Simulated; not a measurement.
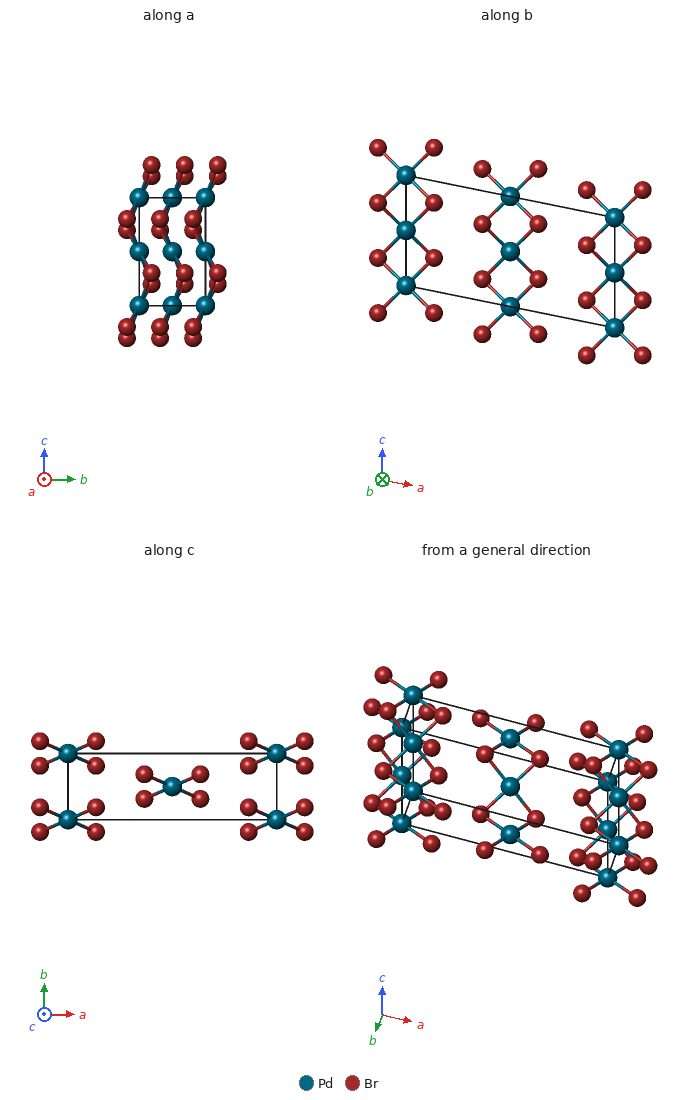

Shown here is a ball-and-stick view of the crystal, taken along the a axis, along the b axis, along the c axis and from a general direction. The parallelepiped is the conventional unit cell. Some neighbours outside the box are added.

Treated as bonds: Br–Pd up to 3.09 Å (cut-off distances).

The composition is PdBr2.

> To which atoms is each Pd bonded?

Each Pd has four Br in a square planar arrangement.

> Give the coordination environment of Br.

Two Pd in a bent arrangement.

> What is the topology of the bonding, in broad terms?

The bonds build PdBr2 chains along [001].

It goes back to a structure as deposited in the Crystallography Open Database. Earlier steps of the study may have refined or changed the cell and positions. The program was used for an electronic-structure calculation on it.

The run behind this (6 atoms in its input, 3 SCF iterations) needed 79 s (wall time) on one thread of Arm Neoverse V1. The host was shared, so the time is rough. The program was a development build.
